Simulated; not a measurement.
System: Hf₂N₂O, space group Cc (No. 9).

Input of the run:
```
crystal:
  lattice:
    - [4.656960634, -2.7476531704, 0.0029730874]
    - [4.656960634, 2.7476531704, 0.0029730874]
    - [-3.1953736828, 0.0, 4.8472272438]
  atoms:
    - { symbol: Hf, position: [0.6703576096, 0.1343101205, 0.427027507] }
    - { symbol: Hf, position: [0.8496845955, 0.3711264935, 0.0708038912] }
    - { symbol: Hf, position: [0.1343101205, 0.6703576096, 0.927027507] }
    - { symbol: Hf, position: [0.3711264935, 0.8496845955, 0.5708038912] }
    - { symbol: "N", position: [0.0405788656, 0.9490388613, 0.7353763785] }
    - { symbol: "N", position: [0.9490388613, 0.0405788656, 0.2353763785] }
    - { symbol: "N", position: [0.5453108456, 0.7457372524, 0.2530550971] }
    - { symbol: "N", position: [0.7457372524, 0.5453108456, 0.7530550971] }
    - { symbol: O, position: [0.2516840388, 0.4421693173, 0.2637361263] }
    - { symbol: O, position: [0.4421693173, 0.2516840388, 0.7637361263] }
kpoints:
  mp_grid: { grid: [4, 4, 4] }
hamiltonian:
  xc: pbesol
scf:
  occupations: { method: fixed }
phonons:
  method: dfpt
  dielectric: true
  qpoints: [[0, 0, 0]]
  rigid_motions: translations
```

Launched with:
```bash
dft run input.yaml --threads 4 --pin off --max-ram 6451MiB --backend cpu --events-out ev --progress --plain --runs-dir out
```

Calculation: perturbation theory at the zone centre of a relaxed insulator, optical modes (intensities summed over a level), dielectric tensors and Born charges, a negative frequency is imaginary, spin-unpolarised plane waves. Level: PBEsol.

periodic directions 3; potentials PAW; wave cutoff 420 eV; k mesh 4×4×4.

Predict the infrared spectrum of the zone-centre phonons.

The strongest infrared line is at 300.8 cm⁻¹, followed by 320.5 (69 % of it), 284.6 (40 % of it) and 234.3 (38 % of it).

```json
{"frequency (cm⁻¹)": "112.2", "infrared ((debye/Å)²/amu)": "0.082"}
{"frequency (cm⁻¹)": "139.3", "infrared ((debye/Å)²/amu)": "0.066"}
{"frequency (cm⁻¹)": "142.8", "infrared ((debye/Å)²/amu)": "0.033"}
{"frequency (cm⁻¹)": "147.5", "infrared ((debye/Å)²/amu)": "0.054"}
{"frequency (cm⁻¹)": "151.4", "infrared ((debye/Å)²/amu)": "0.121"}
{"frequency (cm⁻¹)": "159.9", "infrared ((debye/Å)²/amu)": "1.6"}
{"frequency (cm⁻¹)": "195.5", "infrared ((debye/Å)²/amu)": "8.7"}
{"frequency (cm⁻¹)": "199.5", "infrared ((debye/Å)²/amu)": "0.076"}
{"frequency (cm⁻¹)": "208.2", "infrared ((debye/Å)²/amu)": "0.409"}
{"frequency (cm⁻¹)": "234.3", "infrared ((debye/Å)²/amu)": "36.9"}
{"frequency (cm⁻¹)": "284.6", "infrared ((debye/Å)²/amu)": "39.8"}
{"frequency (cm⁻¹)": "300.8", "infrared ((debye/Å)²/amu)": "98.4"}
{"frequency (cm⁻¹)": "320.5", "infrared ((debye/Å)²/amu)": "67.5"}
{"frequency (cm⁻¹)": "356.3", "infrared ((debye/Å)²/amu)": "28.7"}
{"frequency (cm⁻¹)": "377.4", "infrared ((debye/Å)²/amu)": "0.006"}
{"frequency (cm⁻¹)": "419.7", "infrared ((debye/Å)²/amu)": "1.21"}
{"frequency (cm⁻¹)": "442.6", "infrared ((debye/Å)²/amu)": "1.83"}
{"frequency (cm⁻¹)": "467.5", "infrared ((debye/Å)²/amu)": "30.7"}
{"frequency (cm⁻¹)": "488.2", "infrared ((debye/Å)²/amu)": "30.7"}
{"frequency (cm⁻¹)": "508.4", "infrared ((debye/Å)²/amu)": "2.71"}
{"frequency (cm⁻¹)": "541.0", "infrared ((debye/Å)²/amu)": "25.2"}
{"frequency (cm⁻¹)": "542.7", "infrared ((debye/Å)²/amu)": "4.91"}
{"frequency (cm⁻¹)": "585.5", "infrared ((debye/Å)²/amu)": "0.069"}
{"frequency (cm⁻¹)": "588.7", "infrared ((debye/Å)²/amu)": "23.4"}
{"frequency (cm⁻¹)": "638.2", "infrared ((debye/Å)²/amu)": "24.9"}
{"frequency (cm⁻¹)": "710.2", "infrared ((debye/Å)²/amu)": "0.659"}
{"frequency (cm⁻¹)": "782.0", "infrared ((debye/Å)²/amu)": "4.47"}
```

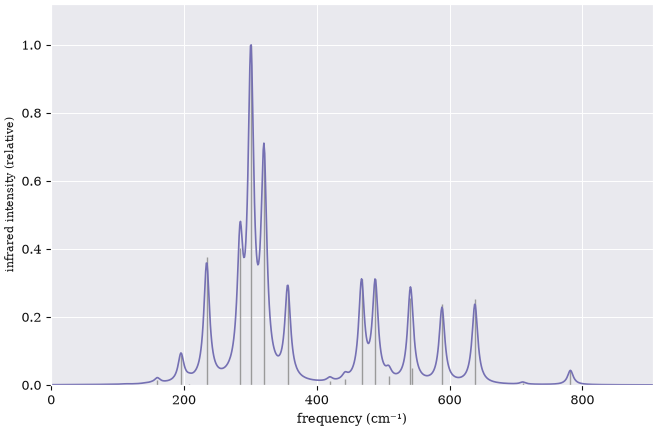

Lines are broadened by Lorentzians of 10 cm⁻¹ full width; the spectrum is scaled to its strongest line. These are zero-field (TO) frequencies; inactive modes don't show.

Run time: the PBEsol phonon run behind this needed 2.4 min on 4 threads of AMD EPYC 9R45 (Zen 5), with a peak memory of 3.3 GiB. The host was shared, so the time is rough. The program was a development build.
